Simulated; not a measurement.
```xyz
6
Lattice="0.0000 -4.2893 0.0000 0.0000 0.0000 -4.2958 6.1413 0.0000 0.0000" Properties=species:S:1:pos:R:3 pbc="T T T"
In    0.0000    0.0000    0.0000
In    3.0706   -2.1447   -2.1479
Pd    1.5370   -2.1447    0.0000
Pd    4.6042   -2.1447    0.0000
Pd    4.6077    0.0000   -2.1479
Pd    1.5336    0.0000   -2.1479
```

Space group I4/mmm.

Theory: DFT PBEsol, scalar-relativistic, plane waves, PAW.

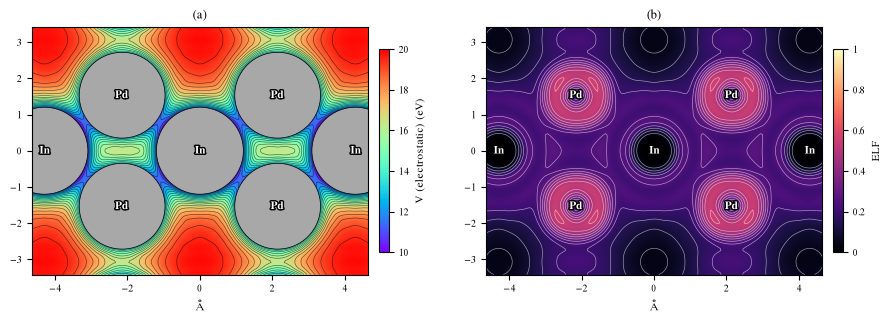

InPd₂. (a) electrostatic potential energy of an electron; (b) ELF on the (100) plane of the conventional cell. Grey discs cover the atomic cores in the potential map.

**What does the map show?**

The plane passes through In and Pd nuclei.
In–Pd (2.64 Å): the ELF is about 0.25 at the midpoint; no shared electron pair shows on this line.
The features right at Pd lie inside the PAW spheres, where the map follows smoothed inner orbitals and isn't to be read closely.
Outside the cores the potential energy rises away from the atoms and is highest about 2.6 Å from the nearest atoms; its zero is arbitrary.

The PBEsol cell relaxation behind this (6 atoms in its input) took 3.6 min (wall time) on one thread of Arm Neoverse V1, with a peak memory of 0.7 GiB. Launch command: `dft run input.yaml --threads 1 --pin off --max-ram 2560MiB --backend cpu --events-out ev --progress --plain --runs-dir out`. The host was shared, and the program was a development build.
